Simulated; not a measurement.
# Ti2Sn (P6_3/mmc): relaxation of cell and atoms with r2SCAN

Aim: the relaxation of cell and atoms of Ti2Sn with r2SCAN.

All numbers are computed with an electronic-structure code; they aren't measurements. Logs are shortened: lines on timing, memory, paths and dates and some standing lists are left out, and cuts for length are marked.

### Step 1. Starting point

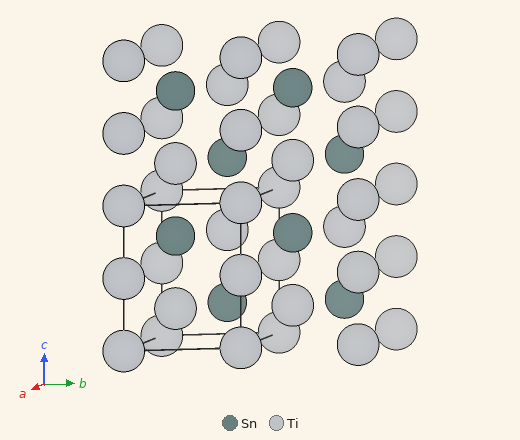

The structure, seen slightly off an axis (tin teal, titanium light grey).

### Step 2. Relaxation of cell and atoms, r2SCAN

input.yaml reads:

```yaml
crystal:
  lattice:
    - [4.653, 0.0, 0.0]
    - [-2.3265, 4.0296162038, 0.0]
    - [0.0, 0.0, 5.7]
  atoms:
    - { symbol: Sn, position: [0.6666666667, 0.3333333333, 0.75] }
    - { symbol: Sn, position: [0.3333333333, 0.6666666667, 0.25] }
    - { symbol: Ti, position: [0.0, 0.0, 0.5] }
    - { symbol: Ti, position: [0.0, 0.0, 0.0] }
    - { symbol: Ti, position: [0.6666666667, 0.3333333333, 0.25] }
    - { symbol: Ti, position: [0.3333333333, 0.6666666667, 0.75] }
hamiltonian:
  xc: r2scan
  pseudopotentials: { kind: paw }
kpoints:
  mp_grid: { grid: [7, 7, 5] }
scf:
  occupations: { method: fermi_dirac, width: 0.05 }
output:
  forces: true
  stress: true
  eigenvalues: true
  write_density: true
  write_potential: true
  elf: true
  volumetric_format: npy
relax:
  f_tol: 0.01
  max_steps: 40
  cell: { stress_tol: 0.05 }
```

Potentials or basis: built-in PAW.

Started as:

```
$ dft run input.yaml --threads 2 --pin off --max-ram 5632MiB --backend cpu --events-out ev --progress --plain --runs-dir out
```

Log:

```text
Warning: RAYON_NUM_THREADS=2 ignored (pool sized by the plan → 2); use --threads N
Engine: dft, aarch64-unknown-linux-gnu
Pseudopotentials: kind: paw
Pseudopotential: Sn, paw, valence charge 14, recommended cutoff 500 eV (meta_gga), Sn.paw
Pseudopotential: Ti, paw, valence charge 12, recommended cutoff 500 eV (meta_gga), Ti.paw
Functional definition: r2SCAN
  parameter k0 = 0.174
  parameter k1 = 0.065
  parameter a1 = 4.9479
  exchange = r2scan_x(k0 = k0, k1 = k1, a1 = a1)
  correlation = r2scan_c
Crystal: 6 atoms, lattice volume = 106.874 Å³
Basis set: ecut = 500 eV, 2739 PW (Γ), exchange–correlation on 144×144×180 points (64 copies of the dense FFT grid, shifted against one another)
Bands: 46, of which v1, the nominal top of the filled ones, is band 38 counted from 1 (37 counted from 0)
Symmetry: 24 space group operations
Space group: P63/mmc (ITA 194), of the structure as read, at distance tolerance 4.7e-5 Å
k-points: 24 of 245
Non-local potential: Sn, projectors of the file, l = 0: 2, l = 1: 2, l = 2: 2, l = 3: 2
Non-local potential: Ti, projectors of the file, l = 0: 3, l = 1: 2, l = 2: 3, l = 3: 1
PAW form: soft (Blöchl's): semilocal exchange-correlation on the pseudo side does not see the compensation charge
PAW frozen core: Sn, regenerated for the run's functional (the file was generated under x = pbe(κ = 0.804, μ = 0.2195149727645171), c = pbe(β = 0.06672455060314922))
PAW frozen core: Ti, regenerated for the run's functional (the file was generated under x = pbe(κ = 0.804, μ = 0.2195149727645171), c = pbe(β = 0.06672455060314922))
PAW one-centre angular grid: Sn, 590 points (default); XC on 249 of its mesh's 2787 points in the sphere
PAW one-centre angular grid: Ti, 590 points (default); XC on 160 Gauss nodes
Initial density: superposition of atomic densities (neutral atoms: chi_scale 0, normalization atom), corrected by the library's trained network
Initial wavefunctions: pseudopotential atomic-orbital guess
Functional: x = r2scan, c = r2scan; τ floored in thin density (d = 2e-4 eV/Å³)
SCF iter   1: F=—  HF=-22096.878051 eV  |F-HF|=—  |Δ(HF+E_count)|=         —  Δρ=1.39e-2  dr2=2.22e-1  dr2_τ=5.87e-2  ethr=1.77e-3  ⟨swp⟩=6.7  Hψ=4434  notcnv=0
preconditioner: auto → Resta (q_TF=auto, 2.578 Å⁻¹)  ε∞=4.3  [insulator: Δε(μ)=0.133 eV  Ē_g=13.192 eV  σ=0.050 eV  W_gap=0.58  n_scr=22 (ndim 8)  ℏωp=23.8 eV  f_vac=0.000  D(μ)=1.96/eV (n_scr^D=8)  ε∞_Penn≈4.3]
SCF iter   2: F=—  HF=-22096.979728 eV  |F-HF|=—  |Δ(HF+E_count)|=   1.02e-1  Δρ=3.78e-3  dr2=7.37e-3  dr2_τ=3.31e-3  ethr=2.92e-4  ⟨swp⟩=3.0  Hψ=2438  notcnv=0  defer=10
SCF iter   3: F=—  HF=-22096.983703 eV  |F-HF|=—  |Δ(HF+E_count)|=   3.97e-3  Δρ=2.73e-3  dr2=6.90e-3  dr2_τ=4.89e-4  ethr=9.69e-6  ⟨swp⟩=2.0  Hψ=1434  notcnv=0  defer=10
[... 79 lines left out ...]
  E_hartree    = 2226.142328
  E_xc         = -1123.010903
  E_vxc        = -744.105856  (∫ρ·V_xc dr)
  E_paw        = -12553.683621  (= ΣΔE_a)
  E_vpaw       = -1461.237016  (= ΣTr[D̂ρ^β])
  E_aug_tail   = 0.000368  (compensation charges beyond the density's cutoff)
  E_vtau       = 50.171520  (kinetic-family band-sum trace: ∫τ·v_τ [+ j·A + Jᵃ·Aᵃ] dr)
  E_ewald      = -7627.037488
  E_core_change = 0.456811  (= ΣΔE_core)
  E_smearing   = -0.017221  (= −TS)
  E_closure    = 0.000000  (closes the sum)
  Σ components = -22097.052768   (vs F -22097.052768, Δ=0.00e0)
--- Forces (eV/Å), atoms counted from 1 ---
  atom   1  Sn    -0.00000000     0.00000000     0.00000000
  atom   2  Sn     0.00000000    -0.00000000     0.00000000
  atom   3  Ti     0.00000000    -0.00000000     0.00000000
  atom   4  Ti    -0.00000000     0.00000000     0.00000000
  atom   5  Ti    -0.00000000     0.00000000     0.00000000
  atom   6  Ti     0.00000000    -0.00000000     0.00000000
  max |Σ_I F_I| component: 1.85e-17 eV/Å
--- Stress (GPa, compression-positive) ---
        0.013254       0.000000       0.000000
       -0.000000       0.013254       0.000000
        0.000000       0.000000       0.038771
  P = ⅓ Tr σ = 0.0218 GPa (0.218 kbar)
--- Band table (eV; the first three rows and the last of 24) ---
  k-point 0: bands = ["-44.9847", "-44.9763", "-44.7749", "-44.7183", "-20.3524", "-20.3258", "-20.2185", "-20.2185", "-20.1813", "-20.1666", "-20.1666", "-19.9597", "-19.9597", "-19.9554", "-19.9554", "-19.6822", "-7.5295", "-7.5271", "-7.4755", "-7.4755", "-7.4450", "-7.4450", "-7.4403", "-7.4403", "-7.4230", "-7.4230", "3.8218", "6.9750", "9.8617", "10.9762", "10.9762", "12.3702", "12.3702", "12.9457", "13.2174", "13.2174", "13.3292", "13.3292", "15.4055", "15.4055", "15.6593", "15.9152", "16.5327", "16.5327", "16.8051", "16.8051"]
  k-point 1: bands = ["-44.9837", "-44.9770", "-44.7696", "-44.7238", "-20.3518", "-20.3300", "-20.2134", "-20.2134", "-20.1714", "-20.1714", "-20.1345", "-19.9595", "-19.9595", "-19.9561", "-19.9561", "-19.7310", "-7.5233", "-7.5212", "-7.4720", "-7.4720", "-7.4477", "-7.4477", "-7.4387", "-7.4387", "-7.4244", "-7.4244", "4.0339", "6.4966", "10.2604", "11.0325", "11.0325", "12.0392", "12.0392", "13.0002", "13.4018", "13.4018", "13.4646", "13.4646", "14.8951", "15.5559", "15.5559", "15.9970", "16.5463", "16.5463", "16.7251", "16.7251"]
  k-point 2: bands = ["-44.9814", "-44.9789", "-44.7557", "-44.7382", "-20.3477", "-20.3393", "-20.2002", "-20.2002", "-20.1842", "-20.1842", "-20.0114", "-19.9588", "-19.9588", "-19.9574", "-19.9574", "-19.8574", "-7.5128", "-7.5120", "-7.4637", "-7.4637", "-7.4546", "-7.4546", "-7.4343", "-7.4343", "-7.4286", "-7.4286", "4.6418", "5.5429", "11.1853", "11.2197", "11.2197", "11.5649", "11.5649", "12.3602", "13.5665", "13.5665", "13.6506", "13.6506", "14.7133", "15.5116", "15.9549", "15.9549", "16.4637", "16.4637", "16.5830", "16.5830"]
  k-point 23: bands = ["-44.9776", "-44.9774", "-44.7590", "-44.7398", "-20.3641", "-20.3601", "-20.2106", "-20.2006", "-20.1977", "-20.1775", "-19.9906", "-19.9882", "-19.9670", "-19.9329", "-19.9299", "-19.8461", "-7.5069", "-7.5064", "-7.4628", "-7.4590", "-7.4545", "-7.4535", "-7.4483", "-7.4457", "-7.4426", "-7.4377", "6.0813", "6.2982", "9.4753", "9.5887", "10.3593", "11.0742", "12.3687", "12.4371", "13.8163", "13.9282", "14.0354", "14.1166", "14.6092", "14.6306", "15.1445", "15.2199", "15.7555", "16.0094", "16.1580", "16.2627"]
--- Relaxed structure (4 steps of the walk, 3 accepted, 1 SCFs on fresh bases) ---
  F+E_penalty+E_count = -22097.05276764 eV   max|allowed force component| = 5.474e-17 eV/Å   (the final SCF, on the basis selected at the relaxed cell)
  cell:  # Å, volume = 108.8591 Å³
    - [4.7306794254320135, 1.854612561702037e-34, 0.0]
    - [-2.3653397127160067, 4.096888559584496, 0.0]
    - [0.0, 0.0, 5.616774827052306]
  atoms:
    - { symbol: Sn, position: [0.6666666666666667, 0.33333333333333337, 0.7500000000000001] }
    - { symbol: Sn, position: [0.33333333333333337, 0.6666666666666667, 0.25] }
    - { symbol: Ti, position: [8.593773666955978e-36, 1.991821310386013e-35, 0.5] }
    - { symbol: Ti, position: [1.0737893883727465e-35, 1.9894876005905985e-35, -7.332518367702378e-39] }
    - { symbol: Ti, position: [0.6666666666666667, 0.33333333333333337, 0.25] }
    - { symbol: Ti, position: [0.33333333333333337, 0.6666666666666667, 0.7500000000000001] }
```

rho_z.tsv:

```text
# z_ang	rho[e/angstrom^3]
# format = dft-planar-average/11
# lattice	4.730679425	0.000000000	0.000000000
# lattice	-2.365339713	4.096888560	0.000000000
# lattice	0.000000000	0.000000000	5.616774827
# sites	6
# site	50	2.365339713	1.365629520	4.212581120
# site	50	-0.000000000	2.731259040	1.404193707
# site	22	-0.000000000	0.000000000	2.808387414
# site	22	0.000000000	0.000000000	-0.000000000
# site	22	2.365339713	1.365629520	1.404193707
# site	22	0.000000000	2.731259040	4.212581120
0.000000	6.771549e-1
0.124817	6.544832e-1
0.249634	5.903953e-1
0.374452	5.009481e-1
0.499269	4.174336e-1
0.624086	3.802275e-1
[... 37 lines left out ...]
5.367140	5.903953e-1
5.491958	6.544832e-1
```

Wall time 52 s (2 threads of Arm Neoverse V2, shared host); peak memory 0.71 GiB.

Results:

```
Free energy                : -22097.0528 eV
Relaxed volume             : 18.14 Å³/atom
Relaxed cell               : a = 4.731 Å, b = 4.731 Å, c = 5.617 Å, α = 90.00°, β = 90.00°, γ = 120.00°
Space group after relaxing : P6_3/mmc (No. 194)
Energy gained by relaxing  : 11.2 meV/atom
Ionic steps                : 4
Pressure after relaxing    : 0.0 GPa
```

Step by step:
```
step  energy change (eV)  largest force (eV/Å)  volume (Å³)
   1              0.0000                0.0000       106.87
   2             -0.0657                0.0000       109.04
   3             -0.0660                0.0000       108.86
   4             -0.0669                0.0000       108.86
```

Final structure:
```xyz
6
Lattice="4.7307 0.0000 0.0000 -2.3653 4.0969 0.0000 0.0000 0.0000 5.6168" Properties=species:S:1:pos:R:3 pbc="T T T"
Sn    2.3653    1.3656    4.2126
Sn    0.0000    2.7313    1.4042
Ti    0.0000    0.0000    2.8084
Ti    0.0000    0.0000    0.0000
Ti    2.3653    1.3656    1.4042
Ti    0.0000    2.7313    4.2126
```

Levels at points of the mesh, in eV from the Fermi level:
```
           k point  band 35  band 36  band 37  band 38  band 39  band 40  band 41  band 42
(0.00, 0.00, 0.00)    -1.17    -1.17    -1.06    -1.06     1.01     1.01     1.27     1.52
```

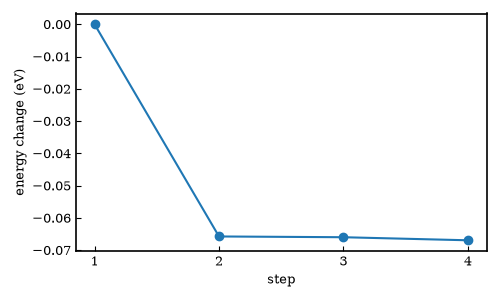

Energy along the run.

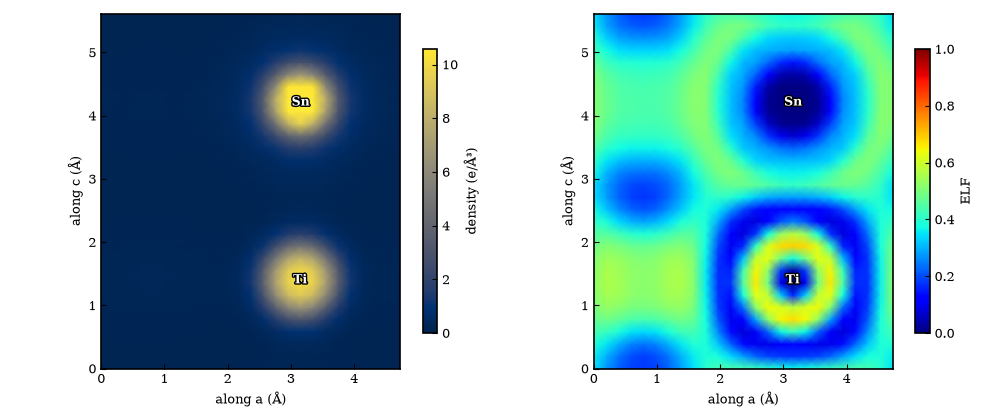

Density (left) and ELF (right) in the ac plane at y = 0.333 (fractional), which holds Sn and Ti. Only atoms in the plane are labelled; the density scale stops at 10.58 e/Å³. Both are smooth PAW fields of the valence electrons: close to the nuclei they are not physical.

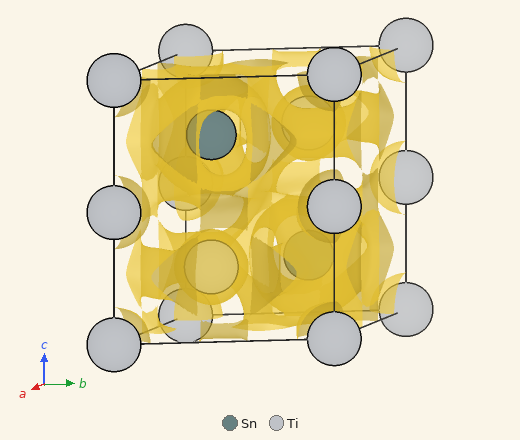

Surface of ELF = 0.45, just under the lower of the main maxima, in one cell; it is cut at the cell's faces.

ELF peaks at 0.61 between the atoms, 1.7 Å from Ti; 0.51 beside Sn, off the lines to its neighbours, 1.5 Å from Sn.

Caveat: the plane-wave basis is chosen anew once the cell has moved, so the energies of steps on either side of that aren't comparable.
